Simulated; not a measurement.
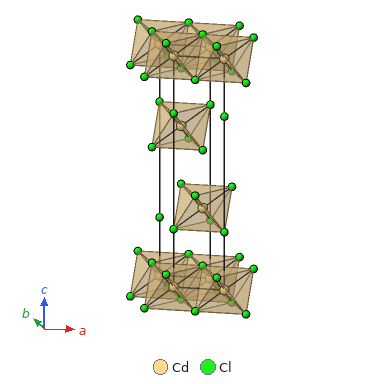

System: CdCl₂, space group R-3m (No. 166). The picture shows the conventional cell.

Structure:
```
CELL_PARAMETERS angstrom
1.92500 1.11140 5.82000
-1.92500 1.11140 5.82000
0.00000 -2.22280 5.82000
ATOMIC_POSITIONS crystal
Cd 0.00000 0.00000 0.00000
Cl 0.75000 0.75000 0.75000
Cl 0.25000 0.25000 0.25000
```

How it was computed, with an electronic-structure code: all-electron LAPW DFT, no spin polarisation; energies at scaled volumes of the given cell, shape and fractions fixed, counted from the fit's minimum, third-order Birch-Murnaghan fit. Level: PBEsol.

- k mesh: 8×8×8
- occupations: Fermi–Dirac
- smearing width: 0.05 eV
- potentials: all electron LAPW, scalar relativistic
- program settings: basis error eV/atom 0.001

What does the calculation give for the energy and pressure against volume? The volume takes the values 23.41, 23.91, 24.41, 24.90, 25.40, 25.90, 26.40 Å³/atom.

A third-order Birch–Murnaghan fit gives V0 = 24.23 Å³/atom, B0 = 52.8 GPa and B′ = 4.8. The energy is 4.95 meV/atom at volume 23.41 Å³/atom and 26.93 meV/atom at 26.40 Å³/atom; the lowest computed point is at volume 24.41 Å³/atom (0.19 meV/atom), and no other minimum shows. The pressure falls from 1.99 GPa at volume 23.41 Å³/atom to −3.67 GPa at 26.40 Å³/atom, and changes sign near 24.24 Å³/atom.

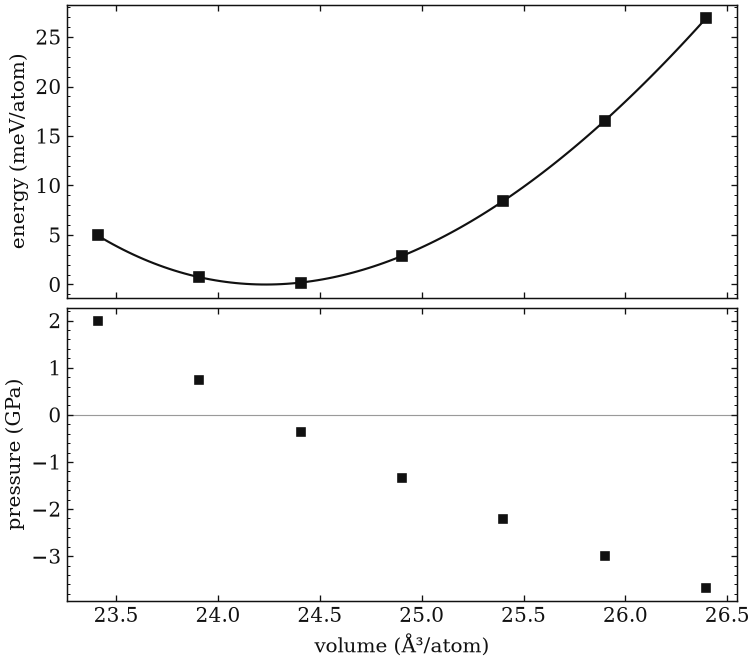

Limits of the calculation: shape and atomic fractions are frozen while scaling, which makes layered, chain and framework solids too stiff.

Time and hardware: the PBEsol equation of state behind this (3 atoms in its input) took 88 s (wall time) on 2 threads of Arm Neoverse V2. The host was shared, so the time is rough. The program was a development build.
